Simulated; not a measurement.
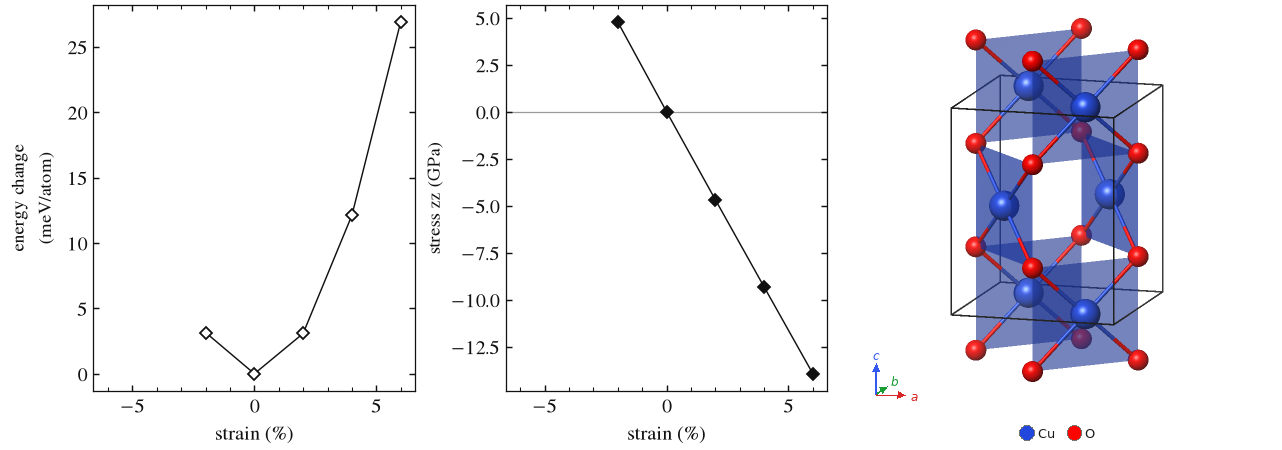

The picture above shows the energy change and stress zz against strain for CuO, space group Cccm (No. 66). The cell is drawn beside the plot.

Starting cell:
```
CELL_PARAMETERS angstrom
4.08507 0.00000 0.00000
0.00000 4.10072 0.00000
0.00000 0.00000 5.09226
ATOMIC_POSITIONS crystal
Cu 0.25000 0.25000 0.50000
Cu 0.25000 0.75000 0.00000
Cu 0.75000 0.75000 0.50000
Cu 0.75000 0.25000 0.00000
O 0.50000 0.00000 0.75000
O 0.50000 0.00000 0.25000
O 0.00000 0.50000 0.75000
O 0.00000 0.50000 0.25000
```

Method: energy, stress and cell of a relaxed crystal along a series of strains, atoms and what the cell freedom names relaxed within the symmetry; stress is positive in compression; plane waves with PAW datasets, Γ-centred k mesh; energies extrapolated to zero smearing. Level: PBEsol, no spin polarisation.

wave cutoff 420 eV; k mesh 10×10×8; occupations Gaussian; smearing width 0.1 eV; strain kind uniaxial along c; cell freedom lengths a and b free, angles held.

The points at strain −6 % and −4 % are left out of the plot. What values does the calculation give there?

```tsv
strain (%)	energy change (meV/atom)	stress zz (GPa)
-6	29.91	14.86
-4	12.92	9.69
```

Note: no spin polarisation, a magnetic state may lie lower.

Wall times with 8 atoms in the input: PBEsol single point, 41 s on one thread of Intel Xeon Platinum 8375C (Ice Lake); PBEsol cell relaxation (6 runs), 5 to 7.3 min each on one thread of virtual AMD Turin (Zen 5). Each time covers all that its run computed. The hosts were shared, and the program was a development build.
